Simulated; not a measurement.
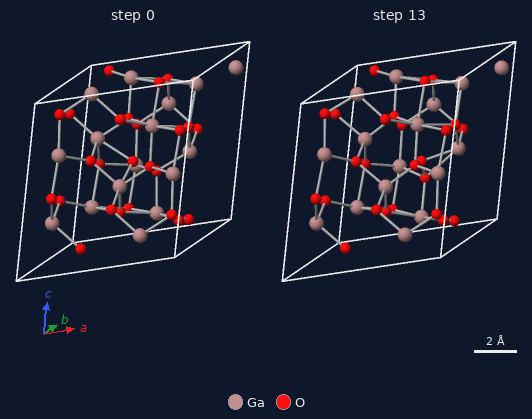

The structure of a defect cell of composition Ga16O25 before (left) and after (right) a relaxation, at one scale.

The picture is a ball-and-stick view of the cell of the calculation (origin shifted), seen slightly off an axis.

Atoms near the defect were shaken at random by about 0.05 Å in each direction, so part of the fall in energy undoes that.

The calculation used DFT PBE, scalar-relativistic, plane waves, PAW. Set-up: plane-wave cutoff 420 eV; k-point mesh 2 × 2 × 2; occupations gaussian; smearing width 0.02 eV; mesh shifted by (0.5, 0.5, 0.5); no spin polarisation; atoms relaxed in a fixed cell; force threshold 0.03 eV/Å; at most 40 steps.

**Summarise the run.**

Over 13 geometry steps the energy falls by 4.562 eV per cell of the calculation. The largest force component goes from 6.1 to 0.0072 eV/Å. An O atom moves most: 1.27 Å along [3 3 −1]. By element the largest moves are O 1.27 Å, Ga 0.26 Å. The cell doesn't change. Near-neighbour distances that change, for instance: Ga–O 2.953 → 1.877 Å, Ga–O 1.721 → 2.796 Å, Ga–O 2.073 → 2.887 Å, O–O 1.817 → 2.518 Å. New near contacts form, among them: Ga–O (2.95 → 1.88 Å), O–O (1.91 → 1.46 Å). Near contacts open, among them: Ga–O (1.72 → 2.80 Å), Ga–O (2.07 → 2.89 Å). Bond angles that change, for instance: O–Ga–O 109.2° → 91.9°, O–Ga–O 106.7° → 91.3°, O–Ga–O 96.1° → 82.2°. Cost: 3.9 min on 8 threads of Arm Neoverse V1, on a shared host, peak memory 2.1 GiB.

Limits of the set-up: the periodic images lie only 7.6 Å apart, so the values are limited by the cell's size.
